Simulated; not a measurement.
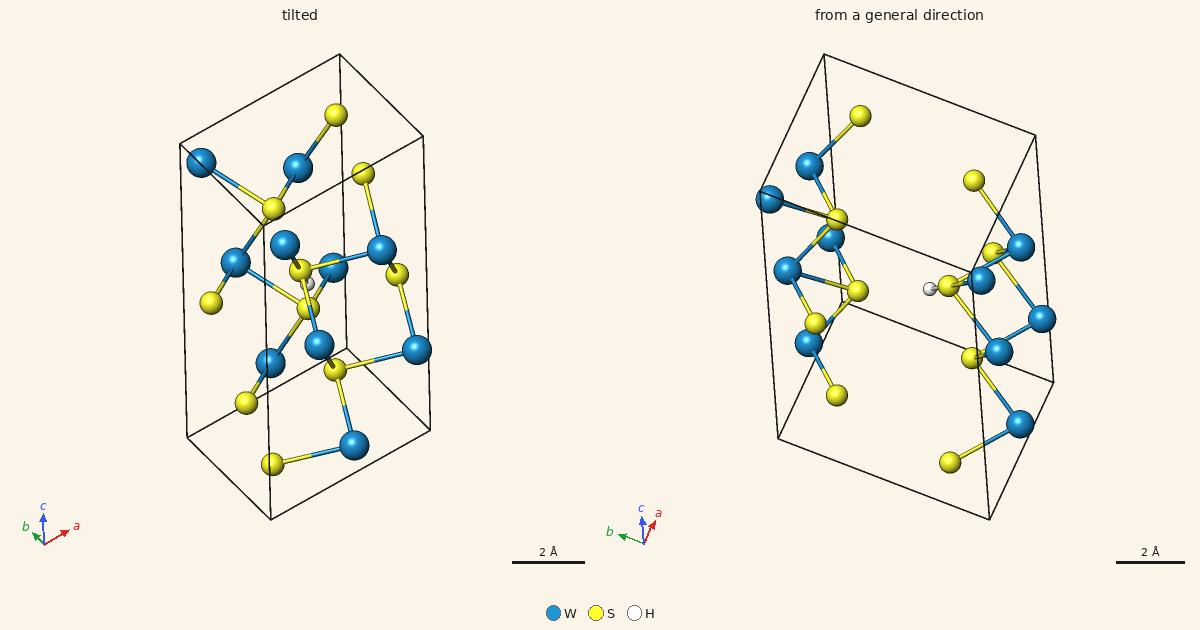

Ball-and-stick representation of a periodic structure, projected slightly off an axis and from a general direction. The lines enclose the supercell; boundary atoms appear with their images. The host is WS2, in a cell of 15 sites, and the cell is neutral.

Where does the cell differ from the host, and how?

An interstitial hydrogen atom. It is bonded to one S at about 1.4 Å. Some metal-metal contacts may not be counted.

Level of theory and settings: DFT PBE, scalar-relativistic, plane waves, PAW, plane-wave cutoff 420 eV, the zone sampled with 4×3×4 points, Gaussian smearing of 0.01 eV, collinear spins.

Is the defect magnetic?

Yes, a net moment of 1.0 μB per cell in this solution.

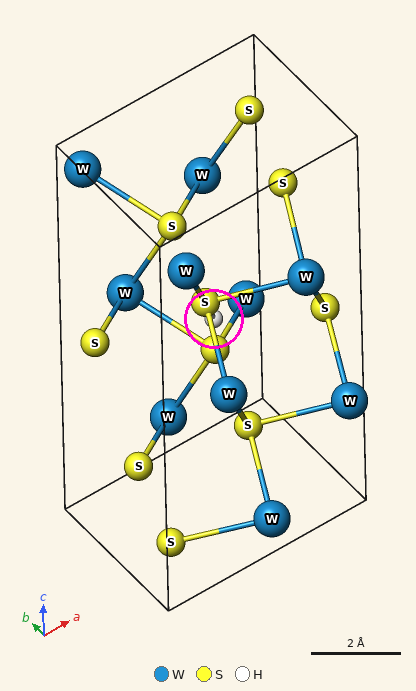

The same cell with a ring at the defect's site.

The atoms were relaxed in the host's cell with the program, DFT PBE, scalar-relativistic, plane waves, PAW.

A run of the PBE relaxation behind this (16 atoms in its input) took 18 min on 4 threads of Arm Neoverse V1, with a peak memory of 1.6 GiB. The machine was shared with other jobs. The program was a development build.
